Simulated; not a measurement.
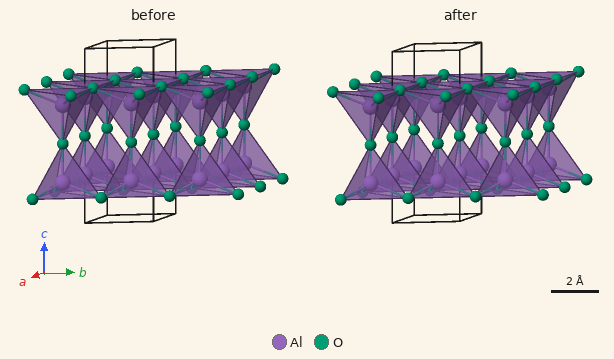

The structure of crystalline Al$_{2}$O$_{3}$ (set up in P-3m1) (coarse preliminary run) before (left) and after (right) a relaxation, at one scale.

A polyhedral model of the cell of the calculation, repeated 2 × 2 × 1 with one cell outlined, seen slightly off an axis.

Theory: DFT LDA, scalar-relativistic, plane waves, PAW. Settings: plane-wave cutoff 420 eV; k-point mesh 6 × 6 × 4; occupations gaussian; smearing width 0.1 eV; no spin polarisation; cell and atoms relaxed; force threshold 0.05 eV/Å; at most 80 steps.

> Describe what moved and what it gained.

The largest moves relative to the cell, 0.008 Å, are those of Al atoms. Largest moves by element: Al 0.008 Å, O 0.006 Å. Cell: a = b 3.017 → 2.965 Å (−1.7 %), c 7.575 → 7.437 Å (−1.8 %). Volume −5.2 %. Some distances before and after: Al–O 1.841 → 1.808 Å, Al–O 1.682 → 1.659 Å. The space group stays P-3m1 (No. 164). After 3 accepted moves (4 points after the start) the energy has fallen by 83.2 meV per cell of the calculation. Largest force component: 0.46 eV/Å at the start, 0.0072 eV/Å at the end. The pressure goes from −8.33 to −0.40 GPa. At 1 point the geometry stayed and the basis and grid were re-selected for the new cell (energy shift of 12.4 meV per cell of the calculation at most each time).

Limits of the set-up: without a dispersion correction the spacing of layers or molecules that only dispersion holds together is unreliable.

Run time: a run of the LDA cell relaxation behind this (5 atoms in its input) took 16 s (wall time) on one thread of Intel Xeon at 2.5 GHz (Skylake/Cascade Lake), with a peak memory of 0.34 GiB. The command was `dft run input.yaml --threads 1 --pin off --max-ram 2560MiB --backend cpu --events-out ev --progress --plain --runs-dir out`. The host was shared, and the program was a development build.
